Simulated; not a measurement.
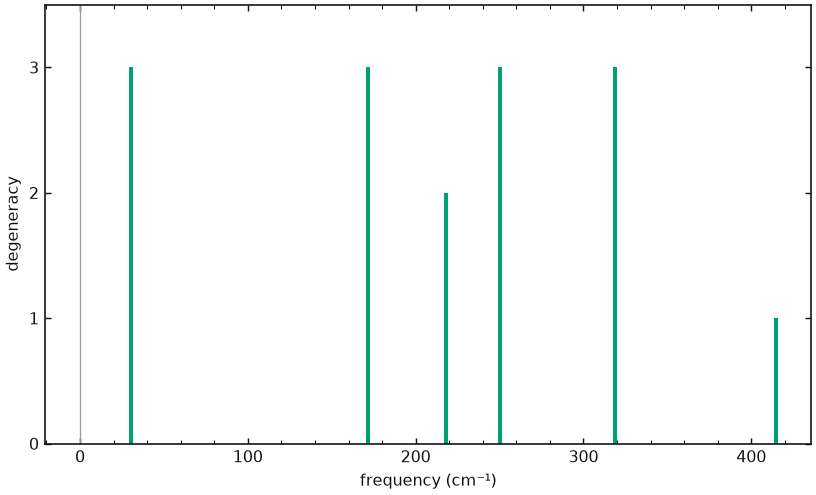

**Figure.** Zone-centre optical phonon frequencies (the three acoustic modes are left out) for TiCo₂, space group Fd-3m (No. 227).

No frequency is imaginary, so the structure is stable to these displacements (zone-boundary modes weren't tested here). The highest mode lies at 415.0 cm⁻¹. The optical modes lie at 30.6 (×3), 171.9 (×3), 218.2 (×2), 250.0 (×3), 318.7 (×3), 415.0 cm⁻¹.

How it was computed, with an electronic-structure code: harmonic phonon frequencies at the zone centre with atoms at rest in the given cell, without the long-range term of polar modes, the three translations left out, imaginary frequencies are negative; plane waves with PAW datasets, Γ-centred k mesh. Level: PBEsol, no spin polarisation.

- wave cutoff: 420 eV
- k mesh: 10×10×10
- occupations: Fermi–Dirac
- smearing width: 0.15 eV
- pressure: 6 GPa
- phonon method: linear response

Structure:
```yaml
crystal:
  lattice:
    - [0.00000, 3.25349, 3.25349]
    - [3.25349, 0.00000, 3.25349]
    - [3.25349, 3.25349, 0.00000]
  atoms:
    - { symbol: Ti, position: [0.50000, 0.50000, 0.50000] }
    - { symbol: Ti, position: [0.75000, 0.75000, 0.75000] }
    - { symbol: Co, position: [0.12500, 0.12500, 0.12500] }
    - { symbol: Co, position: [0.62500, 0.12500, 0.12500] }
    - { symbol: Co, position: [0.12500, 0.12500, 0.62500] }
    - { symbol: Co, position: [0.12500, 0.62500, 0.12500] }
```

Caveats: metal sensitive to the k mesh; no spin polarisation, a magnetic state may lie lower.

Timing: the PBEsol phonon run behind this needed 4.3 min of wall time on 2 threads of Arm Neoverse V2, with a peak memory of 3.6 GiB. Launch command: `dft run input.yaml --threads 2 --pin off --max-ram 6144MiB --backend cpu --events-out ev --progress --plain --runs-dir out`. The host was shared, so the time is rough. The program was a development build.
